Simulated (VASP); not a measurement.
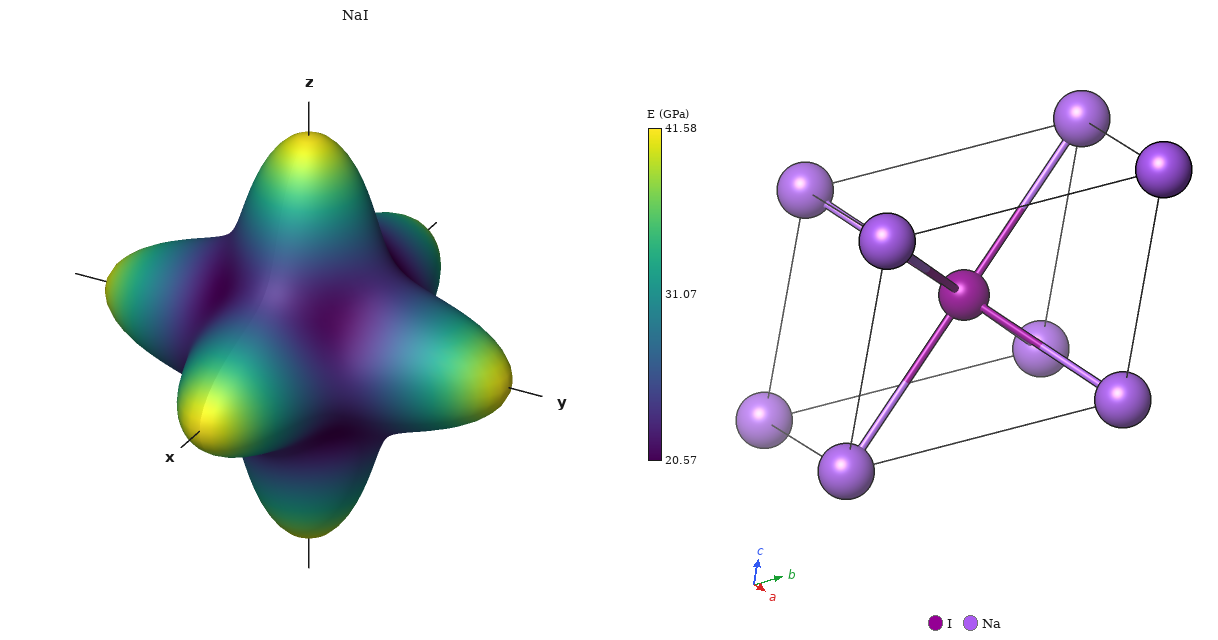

Computed with VASP 6.6.1: plane-wave DFT, no spin polarisation; elastic constants in Voigt order on the axes of the given cell. Level: LDA.

| setting | value |
| --- | --- |
| k mesh | 5×5×5 |
| occupations | Fermi–Dirac |
| smearing width | 0.05 eV |
| potentials | VASP PAW LDA potentials, recommended |
| wave cutoff | 600 eV |
| read at | relaxed cell |

Structure:
```
CELL_PARAMETERS angstrom
0.00000 3.13163 3.13163
3.13163 0.00000 3.13163
3.13163 3.13163 0.00000
ATOMIC_POSITIONS crystal
I 0.50000 0.50000 0.50000
Na 0.00000 0.00000 0.00000
```

**Figure.** Young's modulus as a surface whose radius and colour give its value in each direction for NaI, space group Fm-3m (No. 225). The cell is drawn beside the plot.

The cell shown is the relaxed one, at which the result was read.

Over all directions E runs from 21 to 42 GPa, a ratio of 2.0. E is 42 GPa along x, y and z alike, and 21 GPa along the body diagonal x + y + z. The Hill averages are K = 21 GPa and G = 11 GPa; K/G = 1.94.

Timing: the LDA elastic-constant run behind this (2 atoms in its input) took 2 min on one MPI rank of Intel Xeon 6975P-C (Granite Rapids). Command: `mpirun -np 1 vasp_std > vasp.out`. The host was shared with other jobs.
